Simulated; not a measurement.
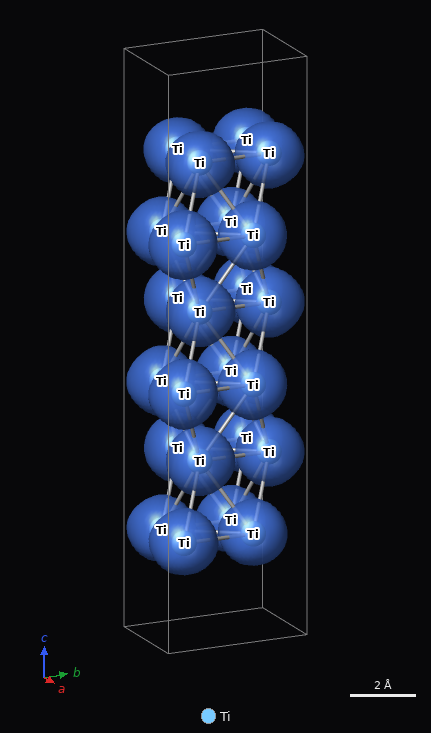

Figure 1: Ti (slab). Isosurface of the valence pseudo-density at 0.3 e/Å³ (blue), seen slightly off an axis. Sticks mark near contacts.

Not relaxed (largest force component 0.6 eV/Å); computed without spin polarisation.

These are results of an electronic-structure code, DFT PBE, scalar-relativistic, plane waves, PAW, not measurements.

The density is the valence pseudo-density of a PAW calculation; it isn't the true density close to the nuclei.

### Which contacts does the surface bridge?

At this value the density breaks into separate islands; it holds about 80 % of the electrons treated as valence (semicore included). It bridges none of the near contacts. It is pinched off along the sampled Ti–Ti (2.88 Å) and Ti–Ti (2.94 Å) contacts. On the grid the lowest density along these lines, outside the cores, is 0.19 e/Å³ (Ti–Ti, 2.88 Å) and 0.19 e/Å³ (Ti–Ti, 2.94 Å).

Timing: the PBE single point behind this (6 atoms in its input) took 23 s of wall time on one thread of Arm Neoverse V1, with a peak memory of 0.43 GiB. The host was shared, and the program was a development build.
